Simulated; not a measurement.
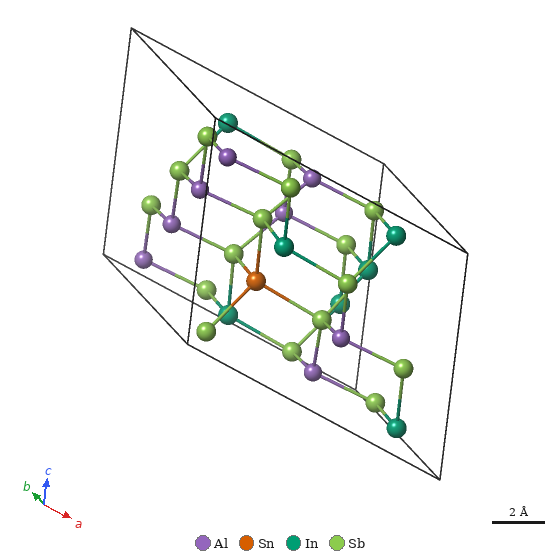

The image is a ball-and-stick drawing of a crystal, viewed from a general direction. Lines trace the edges of the supercell. The host is AlInSb2, in a cell of 32 sites, and the cell carries a charge of -1.

Where does the cell differ from the host, and how?

Answer. Tin on an indium site (a substitutional impurity). It is bonded to four Sb in a tetrahedral arrangement at about 3.0 Å.

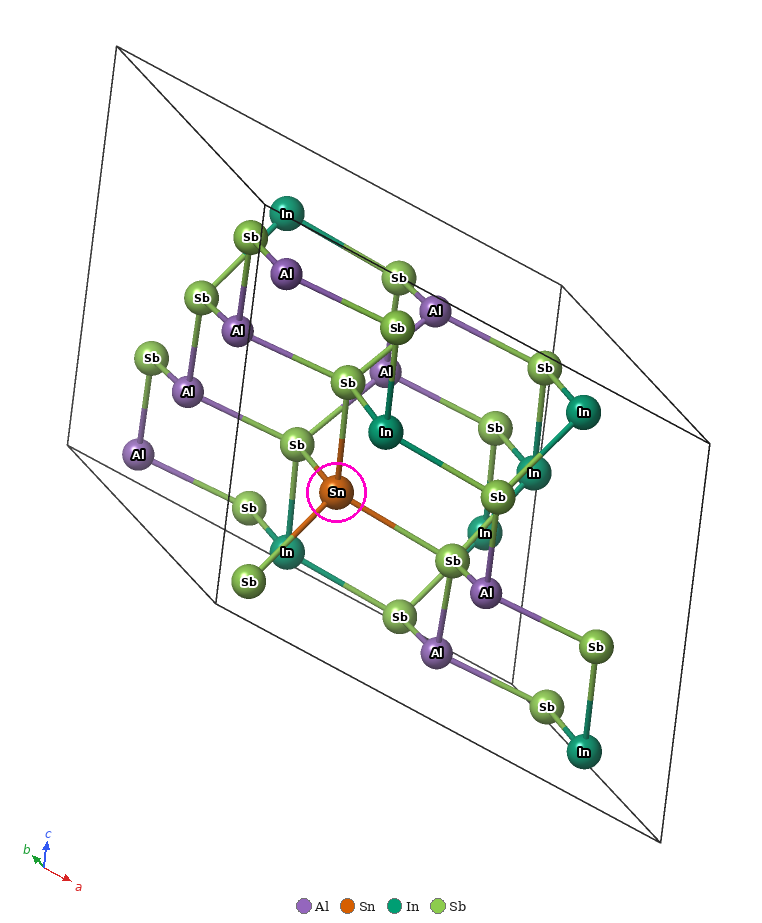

The same cell with a ring at the defect's site.

The atoms were relaxed in the host's cell with DFT PBE, scalar-relativistic, plane waves, PAW.

The PBE relaxation behind this (32 atoms in its input) needed 1.9 min on 4 threads of Intel Xeon Platinum 8488C (Sapphire Rapids), with a peak memory of 4.3 GiB. The machine was shared, and the program was a development build.
